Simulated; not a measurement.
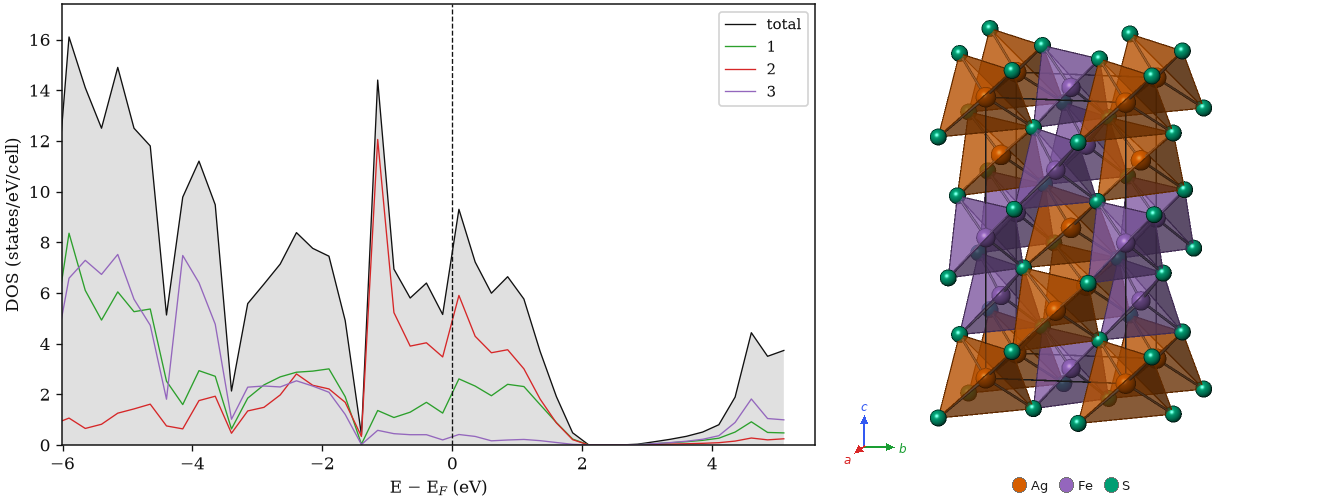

Density of states, beside the structure. Energies are counted from the Fermi level. The partial curves are projected on Löwdin-orthogonalised atomic shells.

Structure: FeAgS2, space group I-42d, 8 atoms in the cell, a database entry, rescaled; a = 5.38 Å, b = 5.38 Å, c = 6.58 Å, α = 65.86°, β = 65.86°, γ = 90.00°.

Level of theory: DFT with r2SCAN, PAW plane waves, no spin polarisation, 7×7×7 k mesh, 500 eV cutoff.

Q: The numbered curves are projections. Which is which? The candidates: Ag, Fe, S.

A: 1 is S; 2 is Fe; 3 is Ag.

Q: Metal or insulator, and how many states lie at the Fermi level?

A: It is a metal. The density of states at the Fermi level is about 7.2 per eV and cell (mean within 0.25 eV), or 0.9 per atom.

The run has no spin polarisation, so a magnetic state may lie lower. The atoms aren't at rest in this cell (largest force 1.6 eV/Å), so the relaxed material can differ.

Run time: the run behind this (8 atoms in its input) took 3.1 min of wall time on one thread (processor not recorded). The program was a development build.
